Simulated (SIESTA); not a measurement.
# A series of single points on Co

System: Co (P6₃/mmc, 2 atoms in the cell).
Method: Kohn-Sham DFT of a periodic cell, PBEsol, PseudoDojo 0.4 standard, converted to PSML, spin-polarised (SIESTA 5.4.2).

The 7 runs differ only in the geometry, by an even scaling of the cell at fixed fractional positions. The structure derives from a Materials Project entry.

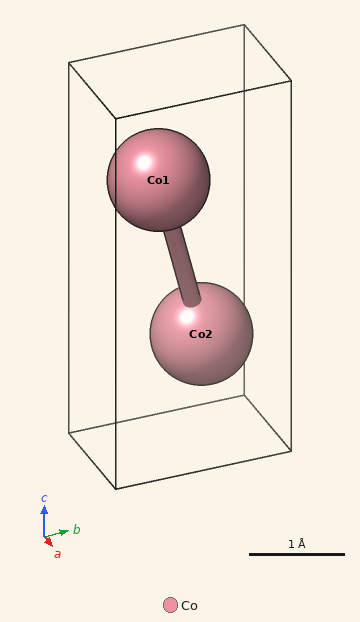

Figure 1. The structure of run 4 (ball-and-stick view of the cell of the calculation, seen slightly off an axis; atoms are numbered from 1 in the order of the input). An atom can appear more than once, as a periodic image.

**Input of run 4**
```
SystemName                      Co
SystemLabel                     Co
NumberOfSpecies                 1
NumberOfAtoms                   2
%block ChemicalSpeciesLabel
  1  27 Co
%endblock ChemicalSpeciesLabel

LatticeConstant                 1.0 Ang
%block LatticeVectors
     2.4719999032     0.0000000000     0.0000000000
    -1.2359999516     2.1408147143     0.0000000000
     0.0000000000     0.0000000000     4.0211440800
%endblock LatticeVectors
AtomicCoordinatesFormat         Fractional
%block AtomicCoordinatesAndAtomicSpecies
     0.6666666667     0.3333333333     0.7500000000  1  Co
     0.3333333333     0.6666666667     0.2500000000  1  Co
%endblock AtomicCoordinatesAndAtomicSpecies

%block kgrid.MonkhorstPack
    9   0   0  0.0
    0   9   0  0.0
    0   0   5  0.0
%endblock kgrid.MonkhorstPack
XC.Functional                   GGA
XC.Authors                      PBEsol
PAO.BasisSize                   DZP
PAO.EnergyShift                 0.003 Ry
Mesh.Cutoff                     800 Ry
Spin                            polarized
%block DM.InitSpin
    1   2.000
    2   2.000
%endblock DM.InitSpin
OccupationFunction              FD
ElectronicTemperature           0.05 eV
MaxSCFIterations                200
SCF.MustConverge                false
SCF.Mixer.Method                Pulay
SCF.Mixer.Weight                0.1
SCF.Mixer.History               10
SCF.DM.Tolerance                5.0e-05
SCF.H.Tolerance                 1.0e-03 eV
WriteForces                     true
Charge.Mulliken                 end
%block PAO.Basis
  Co 5
  n=3 0 2
    2.527 0.000
  n=4 0 2
    7.312 0.000
  n=3 1 2
    2.827 0.000
  n=4 1 1
    7.312
  n=3 2 2
    4.649 0.000
%endblock PAO.Basis
```

Command:
```bash
siesta Co.fdf > Co.out 2>&1
```

Run 5 differs from it as follows:
```diff
-     2.4719999032     0.0000000000     0.0000000000
-    -1.2359999516     2.1408147143     0.0000000000
-     0.0000000000     0.0000000000     4.0211440800
+     2.4883712406     0.0000000000     0.0000000000
+    -1.2441856203     2.1549927084     0.0000000000
+     0.0000000000     0.0000000000     4.0477749493
```

**Results, with one run withheld**

```tsv
run	volume per atom (Å³)	free energy per atom, from the lowest run given (meV)	pressure (GPa)
1	10.002	9.12	9.11
2	10.215	0.99	3.35
3	10.427	0.00	−1.42
4	10.640	5.16	−6.30
5	10.853	?	?
6	11.066	34.66	−14.91
7	11.279	56.53	−18.02
```

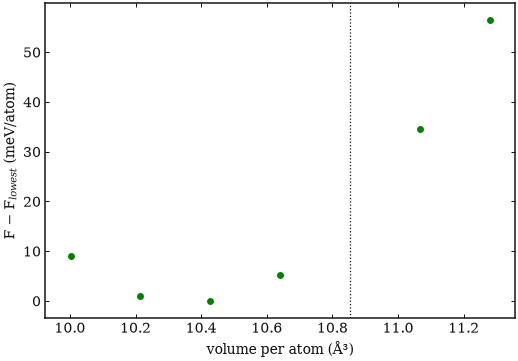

Figure 2. Free energy per atom of the runs given; the dotted line marks run 5.

What should run 5 give?

A cubic polynomial in V^(−2/3) (the Birch–Murnaghan form), fitted to the 6 runs given, misses them by at most 0.33 meV per atom. With x = V^(−2/3) − 0.20738 Å⁻², it reads F = 3.5647 − 2617.8 x + 4.1644e+05 x² − 4.4603e+05 x³ (meV per atom). At run 5 it gives 17.18 meV per atom, and the run itself gives 16.99. The slope of the fit gives a pressure −dF/dV of −10.94 GPa there, and the run prints −11.39 GPa. The two needn't agree exactly: the fit is approximate, and the printed stress carries an error of its own. The fit has its minimum at 10.351 Å³ per atom, where V d²F/dV² gives 251 GPa. Cell shape and fractional positions are held, so this is the stiffness under even scaling; the relaxed bulk modulus wasn't computed.

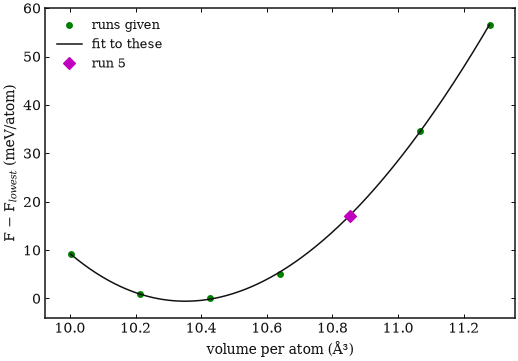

Figure 3. The fit and the withheld run.

**Some lines of the output (run 5)**
```
[...]
outcell: Cell volume (Ang**3)        :     21.7059
stepf: Fermi-Dirac step function
siesta: Etot    =     -8313.773621
siesta: FreeEng =     -8313.789267
        iscf     Eharris(eV)        E_KS(eV)     FreeEng(eV)     dDmax    Ef(eV) dHmax(eV)
siesta: E_KS(eV) =            -8316.6269
siesta: E_KS - E_eggbox =     -8316.6269
siesta: Etot    =     -8316.626862
siesta: FreeEng =     -8316.644273
siesta:         Fermi =      -5.795661
siesta: Cell volume =         21.705877 Ang**3
    Orbital volume contribution        =           1.654132 eV
```

Notes: Points of doubt noted for this run: mulliken charges mean little with such far-reaching orbitals. With a small basis of atomic orbitals these values can differ much from converged plane-wave results.

Time and hardware: 7 timed runs behind this (PBEsol single point; inputs of 2 atoms) took 48 to 61 s of wall time each (median 53 s), on one thread of Intel Xeon 6975P-C (Granite Rapids). Launch command of the longest: `siesta < Co.fdf > Co.out 2>&1`. The hosts were shared with other jobs, which can slow a run.
